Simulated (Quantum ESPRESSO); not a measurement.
## Electronic-structure run, with input and output: PdTe (part 3 of 3)

The same run, continued: PdTe (P6₃/mmc, 4 atoms in the cell); Kohn-Sham DFT of a periodic cell, r2SCAN, SG15 PBE 1.2, no spin polarisation (Quantum ESPRESSO 7.5); cutoff 952.4 eV, 5×5×4 k-mesh, fermi-dirac of 0.05 eV. The structure derives from an entry of the Crystallography Open Database.

Geometry of the input (Å; fractional positions):
```
4.1521  0.0000  0.0000
-2.0760  3.5958  0.0000
0.0000  0.0000  5.6719
Te 0.6667  0.3333  0.7500
Te 0.3333  0.6667  0.2500
Pd 0.0000  0.0000  0.5000
Pd 0.0000  0.0000  0.0000
```

Log, continued
```
   -71.9510 -71.9383 -36.7517 -36.7060 -36.7054 -36.6897 -36.6893 -36.5867
   -21.6274 -21.6260 -21.6218 -21.6203 -21.6200 -21.6181 -21.6159 -21.6154
   -21.6154 -21.6134   1.7686   3.6576   9.3221  10.0132  10.2398  10.6886
    11.3040  11.6045  11.7804  12.4093  13.1290  13.2384  13.3075  13.9196
    14.9488  15.7961  16.3669  17.2855  19.7174  20.8234  21.7972  22.0303
    22.7622  22.9127  23.2030  26.1758  27.0479

          k = 0.2039-0.1177 0.1866 (  5649 PWs)   bands (ev):

   -71.9491 -71.9401 -36.7278 -36.7036 -36.7030 -36.6921 -36.6917 -36.6110
   -21.6260 -21.6255 -21.6225 -21.6206 -21.6198 -21.6178 -21.6167 -21.6153
   -21.6150 -21.6144   1.9833   3.2904   9.4027  10.2187  10.5978  10.9159
    11.2222  11.4513  11.8586  12.2135  12.7898  12.8626  13.8933  14.5435
    14.7747  15.0707  16.1783  16.8755  20.0557  20.2482  21.6539  22.6510
    22.9472  23.3784  23.9597  25.3779  26.7935

          k = 0.2039-0.1177-0.3732 (  5668 PWs)   bands (ev):

   -71.9447 -71.9446 -36.6979 -36.6978 -36.6974 -36.6973 -36.6696 -36.6696
   -21.6242 -21.6242 -21.6229 -21.6229 -21.6183 -21.6183 -21.6165 -21.6165
   -21.6150 -21.6150   2.5669   2.5669   9.8964   9.8965  10.7861  10.7861
    11.5749  11.5750  12.3015  12.3015  12.4261  12.4261  14.0723  14.0723
    15.1908  15.1908  15.9198  15.9198  20.1982  20.1982  22.4629  22.4629
    23.0816  23.0816  24.8346  24.8346  27.0562

          k = 0.2039-0.1177-0.1866 (  5649 PWs)   bands (ev):

   -71.9491 -71.9401 -36.7278 -36.7036 -36.7030 -36.6921 -36.6917 -36.6110
   -21.6260 -21.6255 -21.6225 -21.6206 -21.6198 -21.6178 -21.6167 -21.6153
   -21.6150 -21.6144   1.9833   3.2904   9.4027  10.2187  10.5978  10.9159
    11.2222  11.4513  11.8585  12.2136  12.7898  12.8626  13.8933  14.5435
    14.7747  15.0707  16.1783  16.8755  20.0557  20.2482  21.6539  22.6510
    22.9472  23.3784  23.9597  25.3779  26.8710

          k = 0.4078 0.2355 0.0000 (  5668 PWs)   bands (ev):

   -71.9509 -71.9383 -36.7515 -36.7072 -36.7056 -36.6906 -36.6897 -36.5867
   -21.6267 -21.6255 -21.6240 -21.6194 -21.6179 -21.6170 -21.6168 -21.6145
   -21.6138 -21.6137   2.6068   3.3183   9.0473  10.1353  10.4267  11.0430
    11.2553  11.4046  11.7460  12.6109  12.6414  12.8183  13.1673  13.3109
    13.7818  14.2112  16.4483  17.6859  19.7447  20.4908  20.8553  21.3510
    24.4091  25.8099  25.8660  26.4743  28.3173

          k = 0.4078 0.2355 0.1866 (  5638 PWs)   bands (ev):

   -71.9491 -71.9401 -36.7276 -36.7048 -36.7033 -36.6931 -36.6920 -36.6110
   -21.6256 -21.6255 -21.6229 -21.6205 -21.6193 -21.6178 -21.6164 -21.6144
   -21.6141 -21.6126   2.7200   3.2288   9.0459   9.7791  10.3063  11.1222
    11.4063  11.6253  11.8053  12.4798  12.5942  12.8031  13.1198  13.4371
    13.9891  14.6175  16.6856  16.7176  18.8028  19.9684  22.6720  22.9336
    23.7652  24.8376  26.0581  26.6118  27.0980

          k = 0.4078 0.2355-0.3732 (  5626 PWs)   bands (ev):

   -71.9446 -71.9446 -36.6989 -36.6989 -36.6977 -36.6976 -36.6695 -36.6695
   -21.6242 -21.6242 -21.6225 -21.6225 -21.6198 -21.6198 -21.6151 -21.6151
   -21.6130 -21.6130   2.9858   2.9858   9.2157   9.2157  10.7788  10.7789
    11.4978  11.4979  12.3436  12.3436  12.6123  12.6123  13.0877  13.0878
    15.2387  15.2387  15.7897  15.7898  19.3932  19.3932  22.9647  22.9647
    24.9503  24.9503  26.2585  26.2585  27.3593

          k = 0.4078 0.2355-0.1866 (  5638 PWs)   bands (ev):

   -71.9491 -71.9401 -36.7276 -36.7048 -36.7033 -36.6931 -36.6920 -36.6110
   -21.6256 -21.6255 -21.6229 -21.6205 -21.6193 -21.6178 -21.6164 -21.6144
   -21.6141 -21.6126   2.7200   3.2288   9.0459   9.7792  10.3063  11.1222
    11.4063  11.6253  11.8053  12.4797  12.5942  12.8031  13.1198  13.4371
    13.9891  14.6175  16.6856  16.7176  18.8028  19.9684  22.6720  22.9336
    23.7652  24.8376  26.0581  26.6118  27.0981

          k = 0.4078 0.4709 0.0000 (  5622 PWs)   bands (ev):

   -71.9509 -71.9382 -36.7515 -36.7071 -36.7061 -36.6906 -36.6901 -36.5867
   -21.6297 -21.6227 -21.6223 -21.6200 -21.6190 -21.6188 -21.6160 -21.6139
   -21.6133 -21.6122   3.0027   3.1614   8.8731   9.8754  10.2661  10.8119
    11.2150  11.6152  12.0833  12.5321  12.6573  13.1844  13.2706  13.3209
    13.4998  14.6515  15.5332  15.9979  19.1674  20.9715  22.4032  23.9801
    24.0129  24.6819  26.5345  27.3773  27.7232

          k = 0.4078 0.4709 0.1866 (  5639 PWs)   bands (ev):

   -71.9491 -71.9401 -36.7275 -36.7047 -36.7038 -36.6931 -36.6924 -36.6110
   -21.6274 -21.6234 -21.6226 -21.6206 -21.6190 -21.6181 -21.6164 -21.6144
   -21.6133 -21.6125   3.0429   3.1571   9.0515   9.7628  10.2856  10.6636
    11.1540  11.7590  11.8754  12.5065  12.6216  13.0945  13.1330  13.1631
    13.3964  14.7005  15.7072  16.8821  20.0193  21.0588  21.6551  23.5227
    23.8834  24.7891  25.2730  27.1976  27.2959

          k = 0.4078 0.4709-0.3732 (  5638 PWs)   bands (ev):

   -71.9446 -71.9446 -36.6989 -36.6989 -36.6981 -36.6980 -36.6695 -36.6694
   -21.6239 -21.6239 -21.6218 -21.6218 -21.6193 -21.6193 -21.6167 -21.6167
   -21.6123 -21.6123   3.1181   3.1181   9.4032   9.4032  10.5349  10.5349
    11.2091  11.2091  12.4087  12.4088  12.6313  12.6314  12.9771  12.9771
    13.8798  13.8798  17.2868  17.2868  20.3220  20.3220  22.5835  22.5835
    23.8814  23.8814  25.4826  25.4826  27.1623

          k = 0.4078 0.4709-0.1866 (  5639 PWs)   bands (ev):

   -71.9491 -71.9401 -36.7275 -36.7047 -36.7038 -36.6931 -36.6924 -36.6110
   -21.6274 -21.6234 -21.6226 -21.6206 -21.6190 -21.6181 -21.6164 -21.6144
   -21.6133 -21.6125   3.0429   3.1571   9.0515   9.7628  10.2856  10.6636
    11.1540  11.7590  11.8754  12.5065  12.6216  13.0945  13.1330  13.1631
    13.3964  14.7005  15.7072  16.8821  20.0193  21.0588  21.6551  23.5227
    23.8834  24.7891  25.2730  27.1976  27.2959

          k = 0.4078 0.7064 0.0000 (  5622 PWs)   bands (ev):

   -71.9509 -71.9382 -36.7515 -36.7071 -36.7061 -36.6906 -36.6901 -36.5867
   -21.6297 -21.6227 -21.6223 -21.6200 -21.6190 -21.6188 -21.6160 -21.6139
   -21.6133 -21.6122   3.0027   3.1614   8.8731   9.8754  10.2661  10.8119
    11.2150  11.6152  12.0833  12.5321  12.6573  13.1844  13.2706  13.3209
    13.4998  14.6515  15.5332  15.9979  19.1674  20.9715  22.4032  23.9801
    24.0129  24.6819  26.5345  27.3773  27.7232

          k = 0.4078 0.7064 0.1866 (  5639 PWs)   bands (ev):

   -71.9491 -71.9401 -36.7275 -36.7047 -36.7038 -36.6931 -36.6924 -36.6110
   -21.6274 -21.6234 -21.6226 -21.6206 -21.6190 -21.6181 -21.6164 -21.6144
   -21.6133 -21.6125   3.0429   3.1571   9.0515   9.7628  10.2856  10.6636
    11.1540  11.7590  11.8754  12.5065  12.6216  13.0945  13.1330  13.1631
    13.3964  14.7005  15.7072  16.8821  20.0193  21.0588  21.6551  23.5227
    23.8834  24.7891  25.2730  27.1976  27.2959

          k = 0.4078 0.7064-0.3732 (  5638 PWs)   bands (ev):

   -71.9446 -71.9446 -36.6989 -36.6989 -36.6981 -36.6980 -36.6695 -36.6694
   -21.6239 -21.6239 -21.6218 -21.6218 -21.6193 -21.6193 -21.6167 -21.6167
   -21.6123 -21.6123   3.1181   3.1181   9.4032   9.4032  10.5349  10.5349
    11.2091  11.2091  12.4087  12.4088  12.6313  12.6314  12.9771  12.9771
    13.8798  13.8798  17.2868  17.2868  20.3220  20.3220  22.5835  22.5835
    23.8814  23.8814  25.4826  25.4826  27.1623

          k = 0.4078 0.7064-0.1866 (  5639 PWs)   bands (ev):

   -71.9491 -71.9401 -36.7275 -36.7047 -36.7038 -36.6931 -36.6924 -36.6110
   -21.6274 -21.6234 -21.6226 -21.6206 -21.6190 -21.6181 -21.6164 -21.6144
   -21.6133 -21.6125   3.0429   3.1571   9.0515   9.7628  10.2856  10.6636
    11.1540  11.7590  11.8754  12.5065  12.6216  13.0945  13.1330  13.1631
    13.3964  14.7005  15.7072  16.8821  20.0193  21.0588  21.6551  23.5227
    23.8834  24.7891  25.2730  27.1976  27.2959

          k = 0.4078-0.2355 0.0000 (  5668 PWs)   bands (ev):

   -71.9509 -71.9383 -36.7515 -36.7072 -36.7056 -36.6906 -36.6897 -36.5867
   -21.6267 -21.6255 -21.6240 -21.6194 -21.6179 -21.6170 -21.6168 -21.6145
   -21.6138 -21.6137   2.6068   3.3183   9.0473  10.1353  10.4267  11.0430
    11.2553  11.4046  11.7460  12.6109  12.6414  12.8183  13.1673  13.3109
    13.7818  14.2112  16.4483  17.6859  19.7447  20.4908  20.8553  21.3510
    24.4091  25.8099  25.8660  26.4743  28.3173

          k = 0.4078-0.2355 0.1866 (  5638 PWs)   bands (ev):

   -71.9491 -71.9401 -36.7276 -36.7048 -36.7033 -36.6931 -36.6920 -36.6110
   -21.6256 -21.6255 -21.6229 -21.6205 -21.6193 -21.6178 -21.6164 -21.6144
   -21.6141 -21.6126   2.7200   3.2288   9.0459   9.7792  10.3063  11.1222
    11.4063  11.6253  11.8053  12.4797  12.5942  12.8031  13.1198  13.4371
    13.9891  14.6175  16.6856  16.7176  18.8028  19.9684  22.6720  22.9336
    23.7652  24.8376  26.0581  26.6118  27.0980

          k = 0.4078-0.2355-0.3732 (  5626 PWs)   bands (ev):

   -71.9446 -71.9446 -36.6989 -36.6989 -36.6977 -36.6976 -36.6695 -36.6695
   -21.6242 -21.6242 -21.6225 -21.6225 -21.6198 -21.6198 -21.6151 -21.6151
   -21.6130 -21.6130   2.9858   2.9858   9.2157   9.2157  10.7788  10.7789
    11.4978  11.4979  12.3436  12.3436  12.6123  12.6123  13.0877  13.0878
    15.2387  15.2387  15.7897  15.7898  19.3932  19.3932  22.9647  22.9647
    24.9503  24.9503  26.2585  26.2585  27.3593

          k = 0.4078-0.2355-0.1866 (  5638 PWs)   bands (ev):

   -71.9491 -71.9401 -36.7276 -36.7048 -36.7033 -36.6931 -36.6920 -36.6110
   -21.6256 -21.6255 -21.6229 -21.6205 -21.6193 -21.6178 -21.6164 -21.6144
   -21.6141 -21.6126   2.7200   3.2288   9.0459   9.7791  10.3063  11.1222
    11.4063  11.6253  11.8053  12.4798  12.5942  12.8031  13.1198  13.4371
    13.9891  14.6175  16.6856  16.7176  18.8028  19.9684  22.6720  22.9336
    23.7652  24.8376  26.0581  26.6118  27.0979

          k = 0.4078 0.0000 0.0000 (  5657 PWs)   bands (ev):

   -71.9509 -71.9383 -36.7516 -36.7067 -36.7058 -36.6903 -36.6897 -36.5867
   -21.6284 -21.6233 -21.6218 -21.6213 -21.6188 -21.6181 -21.6169 -21.6145
   -21.6140 -21.6129   2.3688   3.4542   9.6703  10.1202  10.2019  10.4107
    11.2556  11.2606  11.4746  12.5557  12.7029  13.1988  13.2885  13.3201
    14.4537  15.7807  15.8542  16.1506  19.8319  20.9782  21.7566  22.4038
    23.1753  23.7202  25.9781  26.5840  27.6940

          k = 0.4078 0.0000 0.1866 (  5668 PWs)   bands (ev):

   -71.9491 -71.9401 -36.7276 -36.7043 -36.7034 -36.6927 -36.6921 -36.6110
   -21.6265 -21.6241 -21.6230 -21.6209 -21.6193 -21.6174 -21.6169 -21.6144
   -21.6138 -21.6138   2.5190   3.2891   9.6142   9.6245  10.3026  10.7527
    11.1246  11.7249  11.9131  12.4605  12.6156  12.8311  13.1536  13.8006
    14.2498  14.8892  15.5202  17.1368  20.3572  20.7677  21.6590  22.0184
    23.0538  24.9782  25.1048  26.4184  27.4717

          k = 0.4078 0.0000-0.3732 (  5656 PWs)   bands (ev):

   -71.9446 -71.9446 -36.6986 -36.6985 -36.6978 -36.6977 -36.6695 -36.6695
   -21.6246 -21.6246 -21.6221 -21.6221 -21.6186 -21.6186 -21.6166 -21.6166
   -21.6132 -21.6132   2.8959   2.8959   9.4603   9.4603  10.6366  10.6367
    11.5944  11.5944  12.2976  12.2976  12.5904  12.5905  13.5738  13.5738
    14.1108  14.1108  16.5276  16.5276  20.5449  20.5449  22.3213  22.3213
    23.5776  23.5776  25.3390  25.3390  27.8206

          k = 0.4078 0.0000-0.1866 (  5668 PWs)   bands (ev):

   -71.9491 -71.9401 -36.7276 -36.7043 -36.7034 -36.6927 -36.6921 -36.6110
   -21.6265 -21.6241 -21.6230 -21.6209 -21.6193 -21.6174 -21.6169 -21.6144
   -21.6138 -21.6138   2.5190   3.2891   9.6142   9.6245  10.3026  10.7527
    11.1246  11.7249  11.9131  12.4605  12.6156  12.8311  13.1536  13.8006
    14.2498  14.8892  15.5202  17.1368  20.3572  20.7677  21.6590  22.0184
    23.0538  24.9782  25.1048  26.4184  27.4717

     the Fermi energy is    15.5824 ev

!    total energy              =    -854.75174735 Ry
     estimated scf accuracy    <          1.0E-09 Ry
     smearing contrib. (-TS)   =      -0.00114289 Ry
     internal energy E=F+TS    =    -854.75060445 Ry

     The total energy is F=E-TS. E is the sum of the following terms:
     one-electron contribution =    -354.45711574 Ry
     hartree contribution      =     206.25417269 Ry
     xc contribution           =     -85.40134202 Ry
     ewald contribution        =    -621.14631938 Ry

     convergence has been achieved in  15 iterations

     Forces acting on atoms (cartesian axes, Ry/au):

     atom    1 type  1   force =     0.00000012    0.00000005    0.00001281
     atom    2 type  1   force =     0.00000013   -0.00000024   -0.00001245
     atom    3 type  2   force =    -0.00000031    0.00000027   -0.00000801
     atom    4 type  2   force =     0.00000006   -0.00000008    0.00000765

     Total force =     0.000021     Total SCF correction =     0.000078
     SCF correction compared to forces is large: reduce conv_thr to get better values

     Computing stress (Cartesian axis) and pressure

          total   stress  (Ry/bohr**3)                   (kbar)     P=       20.93
   0.00013291   0.00000000  -0.00000000           19.55        0.00       -0.00
   0.00000000   0.00013291   0.00000000            0.00       19.55        0.00
  -0.00000000   0.00000000   0.00016098           -0.00        0.00       23.68

=------------------------------------------------------------------------------=
   JOB DONE.
=------------------------------------------------------------------------------=
```

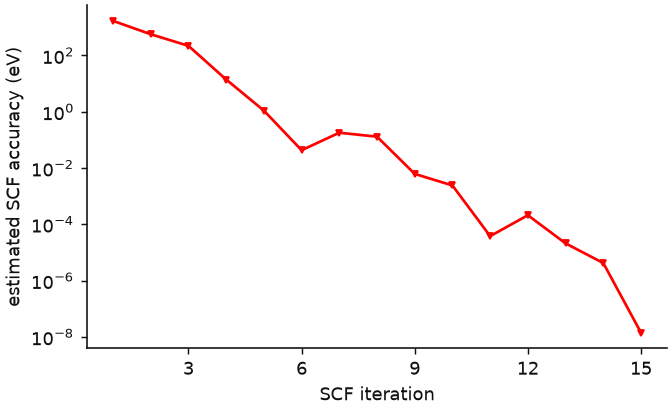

*Convergence of the self-consistent field: estimated SCF accuracy against the iteration.*

The field takes 15 iterations in all.

The r2SCAN band structure behind this (4 atoms in its input) took 30 min (wall time) on one thread of Arm Neoverse V1. The host was shared with other jobs, which can slow a run.
